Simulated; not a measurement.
## A series of single points on TiSi

System: TiSi (Pmc2₁, 8 atoms in the cell).
Method: DFT PBEsol, scalar-relativistic, plane waves, PAW, no spin polarisation.

The 7 runs differ only in the geometry, by a shift of atoms along one path in a fixed cell. The shift s is measured from run 4: Si5 moves along the Cartesian direction (−0.06, 0.00, −1.00), and Ti1, Ti2, Ti3, Ti4, Si6, Si7 and Si8 with it in fixed proportion. The structure derives from a Materials Project entry.

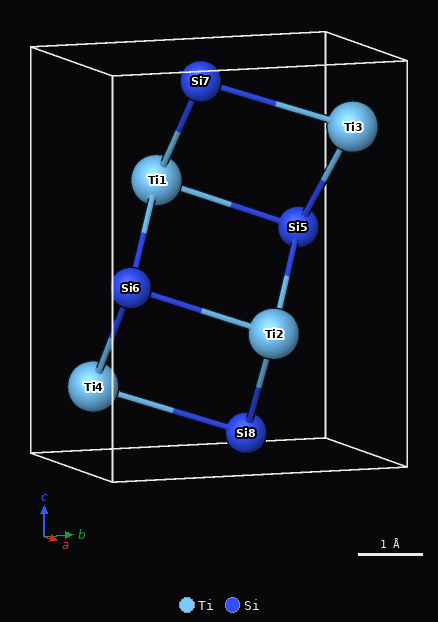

Figure 1. The structure of run 4 (ball-and-stick view of the cell of the calculation, set on other vectors, seen slightly off an axis; atoms are numbered from 1 in the order of the input).

**Input of run 4**
```yaml
crystal:
  lattice:
    - [6.4518128536, 0.0, 0.0]
    - [0.0, 3.6224438911, 0.0]
    - [0.0, 0.0, 4.963797418]
  atoms:
    - { symbol: Ti, position: [0.6765083999, 0.25, 0.3574267943] }
    - { symbol: Ti, position: [0.3242838389, 0.75, 0.6162535539] }
    - { symbol: Ti, position: [0.8242838389, 0.75, 0.8837464461] }
    - { symbol: Ti, position: [0.1765083999, 0.25, 0.1425732057] }
    - { symbol: Si, position: [0.5434459997, 0.25, 0.8385433448] }
    - { symbol: Si, position: [0.4552037387, 0.75, 0.1312888626] }
    - { symbol: Si, position: [0.9552037387, 0.75, 0.3687111374] }
    - { symbol: Si, position: [0.0434459997, 0.25, 0.6614566552] }
basis:
  ecutwfc: 420
kpoints:
  mp_grid: { grid: [6, 12, 8] }
hamiltonian:
  xc: pbesol
scf:
  occupations: { method: gaussian, width: 0.15 }
output:
  forces: true
  stress: true
  eigenvalues: true
```

Command:
```bash
dft run input.yaml --threads 2 --pin off --max-ram 5120MiB --backend cpu --events-out ev --progress --plain --runs-dir out
```

Lattice vectors (Å) and fractional positions of run 4:
```
   6.451813    0.000000    0.000000
   0.000000    3.622444    0.000000
   0.000000    0.000000    4.963797
Ti  0.676508  0.250000  0.357427
Ti  0.324284  0.750000  0.616254
Ti  0.824284  0.750000  0.883746
Ti  0.176508  0.250000  0.142573
Si  0.543446  0.250000  0.838543
Si  0.455204  0.750000  0.131289
Si  0.955204  0.750000  0.368711
Si  0.043446  0.250000  0.661457
```

Run 6 differs from it as follows:
```diff
-    - { symbol: Ti, position: [0.6765083999, 0.25, 0.3574267943] }
-    - { symbol: Ti, position: [0.3242838389, 0.75, 0.6162535539] }
-    - { symbol: Ti, position: [0.8242838389, 0.75, 0.8837464461] }
-    - { symbol: Ti, position: [0.1765083999, 0.25, 0.1425732057] }
-    - { symbol: Si, position: [0.5434459997, 0.25, 0.8385433448] }
-    - { symbol: Si, position: [0.4552037387, 0.75, 0.1312888626] }
-    - { symbol: Si, position: [0.9552037387, 0.75, 0.3687111374] }
-    - { symbol: Si, position: [0.0434459997, 0.25, 0.6614566552] }
+    - { symbol: Ti, position: [0.6769045194, 0.25, 0.3442669683] }
+    - { symbol: Ti, position: [0.3246799584, 0.75, 0.6030937279] }
+    - { symbol: Ti, position: [0.8246799584, 0.75, 0.8969062721] }
+    - { symbol: Ti, position: [0.1769045194, 0.25, 0.1557330317] }
+    - { symbol: Si, position: [0.5427708688, 0.25, 0.8234594485] }
+    - { symbol: Si, position: [0.4545286078, 0.75, 0.1162049663] }
+    - { symbol: Si, position: [0.9545286078, 0.75, 0.3837950337] }
+    - { symbol: Si, position: [0.0427708688, 0.25, 0.6765405515] }
```

**Results, with one run withheld**

| run | shift s of Si5 (Å) | free energy per atom, from the lowest run given (meV) | pressure (GPa) | force along the path (eV/Å) |
| --- | --- | --- | --- | --- |
| 1 | −0.2750 | 66.51 | 1.05 | 5.288 |
| 2 | −0.1750 | 16.11 | 0.27 | 2.735 |
| 3 | −0.0500 | 0.00 | 0.03 | −0.691 |
| 4 | 0.0000 | 8.62 | 0.16 | −2.062 |
| 5 | 0.0500 | 25.69 | 0.42 | −3.396 |
| 6 | 0.0750 | ? | ? | ? |
| 7 | 0.1000 | 50.94 | 0.81 | −4.674 |

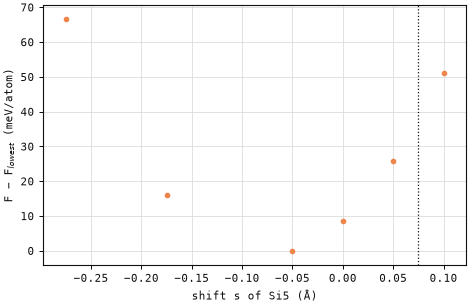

Figure 2. Free energy per atom of the runs given; the dotted line marks run 6.

Fit the runs given and predict run 6.

A cubic polynomial in the coordinate, fitted to the 6 runs given, misses them by at most 0.15 meV per atom. With x = s + 0.0583, it reads F = −0.42756 + 55.984 x + 1692.9 x² + 39.686 x³ (meV per atom). At run 6 it gives 37.21 meV per atom, and the run itself gives 37.32. The slope of the fit gives a force −dF/ds of −4.075 eV/Å along the path (summed over the atoms that move), and the printed forces give −4.043 eV/Å. The fit has its minimum at s = −0.0748 Å.

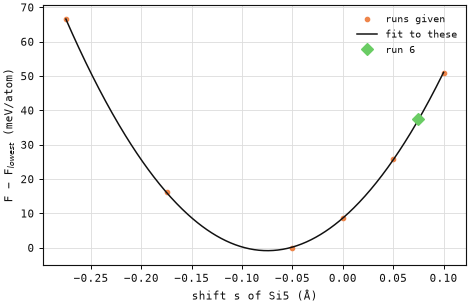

Figure 3. The fit and the withheld run.

**Output, shortened to warnings, some set-up lines, iterations and results (run 6)**
```
Basis set: ecut = 420 eV, 2265 PW (Γ), exchange–correlation on 90×50×72 points (8 copies of the dense FFT grid, shifted against one another)
Symmetry: 4 space group operations
k-points: 140 of 576 (time reversal used)
Initial density: superposition of atomic densities (neutral atoms: chi_scale 0, normalization atom), corrected by the library's trained network
[...]
SCF iter   1: F=—  HF=-12388.105465 eV  |F-HF|=—  |Δ(HF+E_count)|=         —  Δρ=5.11e-3  dr2=2.90e-2  ethr=1.77e-3  ⟨swp⟩=5.9  Hψ=23405  notcnv=0
SCF iter   2: F=—  HF=-12388.098429 eV  |F-HF|=—  |Δ(HF+E_count)|=   7.04e-3  Δρ=2.74e-3  dr2=1.01e-2  ethr=4.53e-5  ⟨swp⟩=1.8  Hψ=7089  notcnv=0
SCF iter   3: F=—  HF=-12388.095653 eV  |F-HF|=—  |Δ(HF+E_count)|=   2.78e-3  Δρ=4.45e-4  dr2=3.55e-4  ethr=1.57e-5  ⟨swp⟩=2.0  Hψ=7549  notcnv=0
SCF iter   4: F=—  HF=-12388.095547 eV  |F-HF|=—  |Δ(HF+E_count)|=   1.06e-4  Δρ=1.15e-4  dr2=2.49e-5  ethr=5.55e-7  ⟨swp⟩=2.0  Hψ=7592  notcnv=0
SCF iter   5: F=—  HF=-12388.095566 eV  |F-HF|=—  |Δ(HF+E_count)|=   1.90e-5  Δρ=4.10e-5  dr2=2.71e-6  ethr=3.90e-8  ⟨swp⟩=2.0  Hψ=7640  notcnv=0
SCF iter   6: F=—  HF=-12388.095565 eV  |F-HF|=—  |Δ(HF+E_count)|=   5.56e-7  Δρ=1.62e-5  dr2=3.49e-7  ethr=4.23e-9  ⟨swp⟩=3.0  Hψ=10589  notcnv=0
SCF iter   7: F=-12388.095565 eV  HF=-12388.095565 eV  |F-HF|=4.64e-9  |Δ(HF+E_count)|=   9.10e-8  Δρ=2.74e-6  dr2=1.03e-8  ethr=1.56e-10  ⟨swp⟩=9.3  Hψ=22852  notcnv=0
SCF 1 converged in 7 iterations: F = -12388.095565 eV  dr2 = 1.03e-8
SCF converged after 7 iterations
Free energy (F): -12388.095565 eV
Harris-Foulkes:  -12388.095565 eV  (|F-HF|=4.64e-9)
Internal energy: -12388.068795 eV  (E = F + TS)
E sigma→0 (E₀):  -12388.082180 eV
Entropy (-TS):   -0.026770 eV (-3.346 meV/atom)
Fermi energy:    13.172043 eV
--- Per-component energies (eV) ---
  E_band       = -526.676568
  E_kinetic    = 1269.869119
  E_local      = -3695.883749  (includes V_loc(G=0)·N_el)
  E_nonlocal   = 141.899898
  E_hartree    = 1569.486827
  E_xc         = -616.718207
  E_vxc        = -688.025533  (∫ρ·V_xc dr)
  E_paw        = -6087.042167  (= ΣΔE_a)
  E_vpaw       = -693.512072  (= ΣTr[D̂ρ^β])
  E_aug_tail   = 0.000488  (compensation charges beyond the density's cutoff)
  E_ewald      = -4970.364785
  E_core_change = 0.683780  (= ΣΔE_core)
  E_smearing   = -0.026770  (= −TS)
  E_closure    = 0.000000  (closes the sum)
  Σ components = -12388.095565   (vs F -12388.095565, Δ=0.00e0)
--- Forces (eV/Å), atoms counted from 1 ---
  atom   1  Ti    -0.08708964     0.00000000     0.62174174
  atom   2  Ti     0.06769933     0.00000000     0.66363286
  atom   3  Ti     0.06769933    -0.00000000    -0.66363286
  atom   4  Ti    -0.08708964     0.00000000    -0.62174174
  atom   5  Si     0.10981206     0.00000000     0.45209807
  atom   6  Si    -0.09041999     0.00000000     0.44960031
  atom   7  Si    -0.09041999     0.00000000    -0.44960031
  atom   8  Si     0.10981206     0.00000000    -0.45209807
  max |Σ_I F_I| component: 3.52e-6 eV/Å
--- Stress (GPa, compression-positive) ---
        1.102993       0.000000       0.000000
        0.000000       0.049935       0.000000
        0.000000       0.000000       0.630368
  P = ⅓ Tr σ = 0.5944 GPa (5.944 kbar)
```

Time and hardware: 7 timed runs behind this (PBEsol single point; inputs of 8 atoms) took 28 to 36 s of wall time each (median 31 s), on 2 threads of Intel Xeon Platinum 8259CL (Skylake/Cascade Lake). The hosts were shared, and the program was a development build.
